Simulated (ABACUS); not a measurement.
**Energy of Yb along an even scaling of the cell**

System: Yb (Im-3m, 1 atom in the cell).
Method: Kohn-Sham DFT of a periodic cell, PBE, PseudoDojo NC SR 0.4.1 PBE standard, lanthanides 3+ (f in core), spin-polarised (ABACUS 3.10.1).

The 7 runs differ only in the geometry, by an even scaling of the cell at fixed fractional positions. The structure derives from a Materials Project entry.

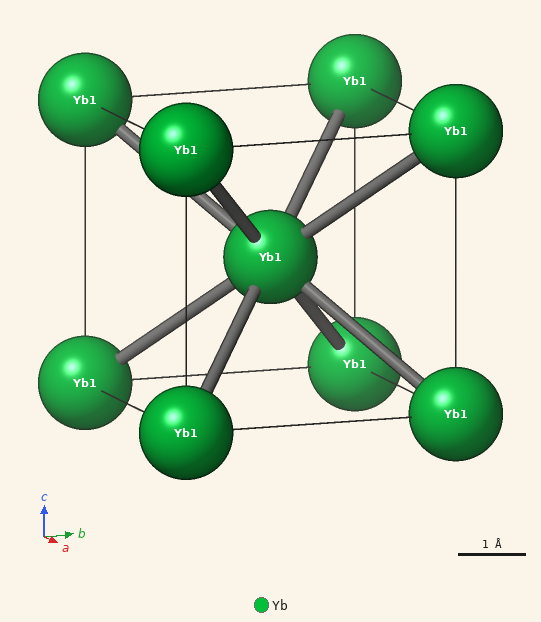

Figure 1. The structure of run 4 (ball-and-stick view of the cell 2 times as large as that of the calculation, set on its symmetry axes, seen slightly off an axis; atoms are numbered from 1 in the order of the input).

## Input file of run 4
```
INPUT_PARAMETERS
suffix              Yb
calculation         scf
basis_type          pw
pseudo_dir          ./
symmetry            1
dft_functional      pbe
ecutwfc             50
pseudo_rcut         10
nspin               2
nbands              10
ks_solver           dav
smearing_method     fd
smearing_sigma      0.00367493
scf_thr             1e-08
scf_nmax            100
mixing_type         broyden
mixing_beta         0.4
cal_force           1
cal_stress          1
kpar                4
```

## File STRU of run 4
```
ATOMIC_SPECIES
Yb 173.0540 Yb.upf

LATTICE_CONSTANT
1.8897261246

LATTICE_VECTORS
-2.1514830000 2.1514830000 2.1514830000
2.1514830000 -2.1514830000 2.1514830000
2.1514830000 2.1514830000 -2.1514830000

ATOMIC_POSITIONS
Direct

Yb
0.0
1
0.0000000000 0.0000000000 0.0000000000 1 1 1 mag 0
```

## File KPT of run 4
```
K_POINTS
0
Gamma
9 9 9 0 0 0
```

Command:
```bash
OMP_NUM_THREADS=1 mpirun -np 4 abacus > log
```

Run 3 differs from it as follows:
```diff
--2.1514830000 2.1514830000 2.1514830000
-2.1514830000 -2.1514830000 2.1514830000
-2.1514830000 2.1514830000 -2.1514830000
+-2.1370430817 2.1370430817 2.1370430817
+2.1370430817 -2.1370430817 2.1370430817
+2.1370430817 2.1370430817 -2.1370430817
```

## Results, with one run withheld

| run | volume per atom (Å³) | free energy per atom, from the lowest run given (meV) | pressure (GPa) |
| --- | --- | --- | --- |
| 1 | 37.446 | 0.00 | −7.19 |
| 2 | 38.242 | 35.20 | −7.57 |
| 3 | 39.039 | ? | ? |
| 4 | 39.836 | 110.60 | −8.18 |
| 5 | 40.633 | 150.50 | −8.44 |
| 6 | 41.429 | 191.65 | −8.67 |
| 7 | 42.226 | 233.90 | −8.87 |

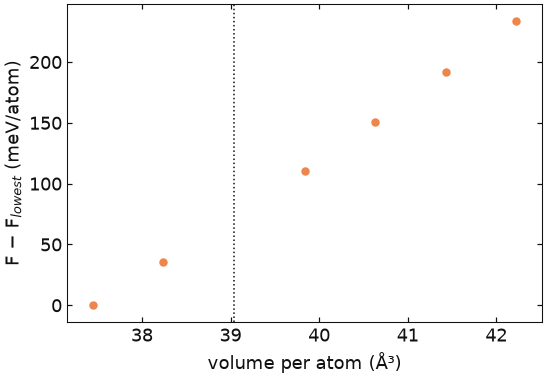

Figure 2. Free energy per atom of the runs given; the dotted line marks run 3.

Fit the runs given and predict run 3.

A cubic polynomial in V^(−2/3) (the Birch–Murnaghan form), fitted to the 6 runs given, misses them by at most 0.03 meV per atom. With x = V^(−2/3) − 0.08563 Å⁻², it reads F = 114.17 − 34511 x + 1.0381e+06 x² − 6.2146e+06 x³ (meV per atom). At run 3 it gives 72.12 meV per atom, and the run itself gives 72.15. The slope of the fit gives a pressure −dF/dV of −7.59 GPa there, and the run prints −7.90 GPa. The two needn't agree exactly: the fit is approximate, and the printed stress carries an error of its own. The fit has no minimum inside this range.

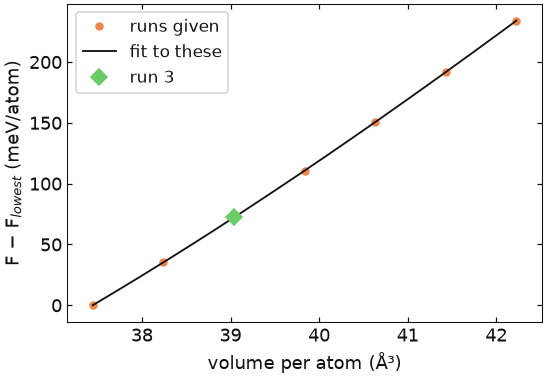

Figure 3. The fit and the withheld run.

## Some lines of the output (run 3)
```
[...]
 E_Fermi        0.5433938017         7.3932519604
 E_Fermi        0.5387084617         7.3295046393
 E_Fermi        0.5390524587         7.3341849588
 E_Fermi        0.5387962033         7.3306984255
 E_Fermi        0.5386149779         7.3282327276
 E_Fermi        0.5384549890         7.3260559674
 E_Fermi        0.5383922581         7.3252024697
 E_Fermi        0.5381995650         7.3225807450
 E_KS(sigma->0) -93.1404275606       -1267.2405289807
 E_Fermi        0.5380924819         7.3211238048
 final etot is -1267.251102 eV
 EFERMI = 7.3211238048 eV
 TOTAL-PRESSURE: -79.016911 KBAR
 !FINAL_ETOT_IS -1267.2511020146694136 eV
```

Notes: Points of doubt noted for this run: f electrons in core.

Time and hardware: 7 timed runs behind this (PBE equation of state) took 3.9 to 17 s of wall time each (median 4.4 s), on 4 MPI ranks of Intel Xeon Platinum 8581C (Emerald Rapids). The hosts were shared, so the times are rough.
